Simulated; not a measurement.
Consider LiAlO2.

Input file:

```
crystal:
  lattice:
    - [1.3966158926, 0.8063365616, 4.7056699068]
    - [-1.3966158926, 0.8063365616, 4.7056699068]
    - [0.0, -1.6126731231, 4.7056699068]
  atoms:
    - { symbol: Li, position: [0.0, 0.0, 0.0] }
    - { symbol: Al, position: [0.5, 0.5, 0.5] }
    - { symbol: O, position: [0.23860672, 0.23860672, 0.23860672] }
    - { symbol: O, position: [0.76139328, 0.76139328, 0.76139328] }
basis:
  ecutwfc: 420
kpoints:
  mp_grid: { grid: [9, 9, 9] }
hamiltonian:
  xc: pbe
scf:
  occupations: { method: gaussian, width: 0.02 }
output:
  forces: true
  stress: true
  eigenvalues: true
  write_density: true
  write_potential: true
  elf: true
  volumetric_format: npy
relax:
  adjacent_minimum: "off"
  f_tol: 0.005
  max_steps: 80
  cell: { stress_tol: 0.05 }
```

Launched as:

```sh
dft run input.yaml --threads 4 --pin off --max-ram 9216MiB --backend cpu --events-out ev --progress --plain --runs-dir out
```

Below, planes, directions and counts refer to the conventional cell (a = 2.83 Å, b = 2.83 Å, c = 14.35 Å, α = 90.00°, β = 90.00°, γ = 120.00°).

The fields are those of the relaxed geometry.

Space group R-3m; a cell that goes back to a database of computed crystals (as listed there, or changed since), not necessarily the ambient phase.

Level of theory: DFT PBE, scalar-relativistic, plane waves, PAW.

> What can the converged valence pseudo-density and electron localisation function tell about the bonding?

Al–O (1.93 Å): the density is about 0.57 e/Å³ at the midpoint; the ELF peaks at about 0.85 in the valence shell of O, 0.7 Å from its nucleus, and is about 0.80 at the midpoint.
Li–O (2.13 Å): ρ is about 0.25 e/Å³ halfway; the ELF peaks at about 0.85 in the valence shell of O, 0.6 Å from its nucleus, and falls to about 0 next to Li (an ionic contact with no shared pair).

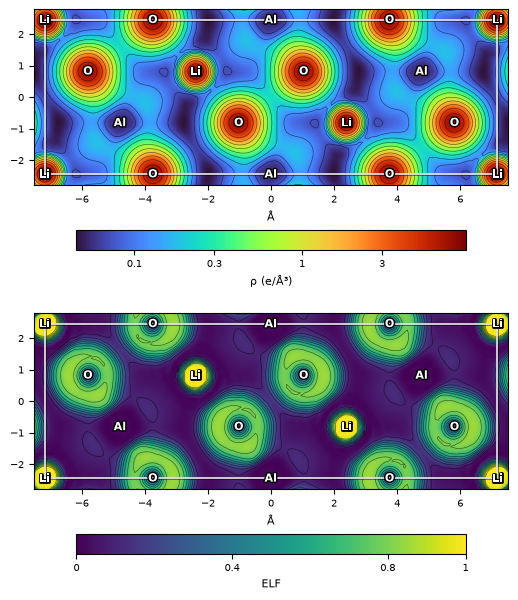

Computed valence pseudo-density and electron localisation function on the (110) plane of the conventional cell, in this order. 

Core electrons are frozen (PAW), and the valence fields are smoothed inside the atomic spheres.

Timing: the PBE cell relaxation behind this (4 atoms in its input) took 7 s (wall time) on 4 threads of Intel Xeon Platinum 8488C (Sapphire Rapids), with a peak memory of 0.42 GiB. The host was shared with other jobs. The program was a development build.
